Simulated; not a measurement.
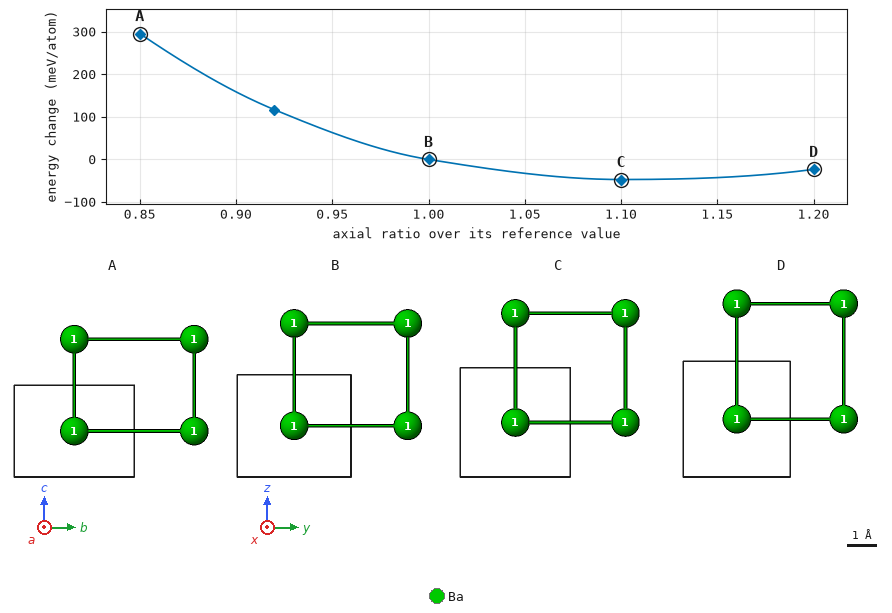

A scan of crystalline Ba (P4/mmm): the ratio of the cell's length along z to its lengths across, counted as 1 for the reference, is changed at fixed volume (a c/a path), with the atoms kept at their fractional coordinates. x, y and z are the Cartesian axes of the input. The lettered frames are marked on the plot. A ball-and-stick model of the cell of the calculation, repeated 2 × 2 × 2 with one cell outlined, seen along the a axis.

Level of theory: DFT r2SCAN, scalar-relativistic, plane waves, PAW. (plane-wave cutoff 500 eV; k-point mesh 14 × 14 × 14; occupations gaussian; smearing width 0.15 eV; no spin polarisation). Energies (free energies at the smearing named) are counted from the cell as listed in its source, which wasn't relaxed.

**Describe the profile.**

Of the computed points the lowest is at the relative ratio 1.10, −47 meV/atom. At the ends of the scan the energy is 296 meV/atom (0.85) and −23 meV/atom (1.20). The distortion keeps the space group P4/mmm. At the relative ratio 1.20 the cell of the drawing goes a 4.000 → 3.764 Å, b 4.000 → 3.764 Å, c 3.606 → 4.072 Å.

Time and hardware: 5 of the runs behind this (r2SCAN single point) took 43 to 45 s of wall time each (median 43 s), on one thread (processor not recorded). Launch command: `dft run input.yaml --threads 1 --pin off --max-ram 1228MiB --backend cpu --events-out ev --progress --plain --runs-dir out`. The program was a development build.
